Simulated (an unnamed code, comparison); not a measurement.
System: NbB₂ (AlB2-type hexagonal), space group P6/mmm (No. 191).

Calculation (unnamed code): density functional and related methods for the ideal system with static nuclei, beside a published experiment.

The measurement: powder XRD, Rietveld; arc-melted polycrystal.

Settings: LDA: 420 eV, k mesh 15×15×12, own relaxed cell; PBEsol: 420 eV, k mesh 15×15×12, own relaxed cell; r2SCAN: 500 eV, k mesh 15×15×12, own relaxed cell.

Describe the result: the lattice constant a (P6/mmm, standard setting) by several levels of theory beside the measured value. The cases: LDA; PBEsol; r2SCAN.

The measured value is 3.1125 ± 0.0005 Å. Nearest: r2SCAN. From nearest to farthest: r2SCAN 3.102 (−0.4 %); PBEsol 3.095 (−0.6 %); LDA 3.074 (−1.2 %) (values in Å). All levels lie below the measurement.

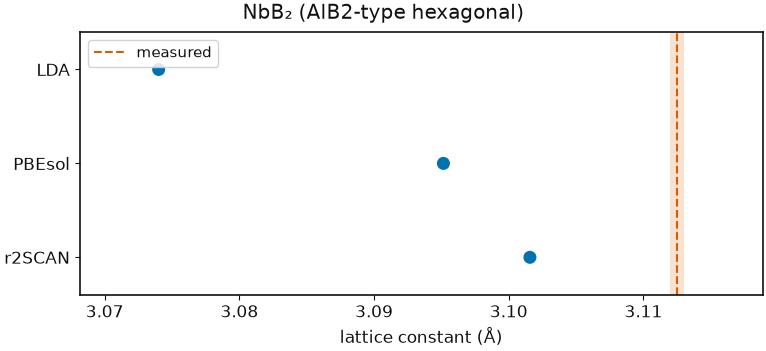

Keep in mind: about the measurement: as-cast arc-melted sample; Rietveld fit of modest quality (S = 4.21); about the measurement and the calculation: same axis of the same AlB2-type cell; measured on an as-cast sample, computed for static nuclei.

Notes kept with the whole set of runs made for this paper; some concern runs or levels that aren't shown here:
- A check of the database entry that serves as start cell says: an axis about 1.2 % long against later determinations. It is no reference to that extent; relaxed levels don't depend on it.
- No plain PBE (with or without D3, U or spin-orbit coupling) level is shown for this crystal: those runs are withheld from this collection, and values built on them are left out with them.

Wall time of the runs with 3 atoms in the input, where recorded: PBEsol cell relaxation, 17 s; LDA cell relaxation, 19 s; r2SCAN cell relaxation, 29 s; LDA elastic-constant run, 3.4 min; PBEsol elastic-constant run, 3.8 min; r2SCAN elastic-constant run, 4.9 min. They ran on one thread of Arm Neoverse V1 or Arm Neoverse V2 (where recorded). This isn't a like-for-like benchmark. Some hosts were shared, so the times are rough. The unnamed code was a development build.
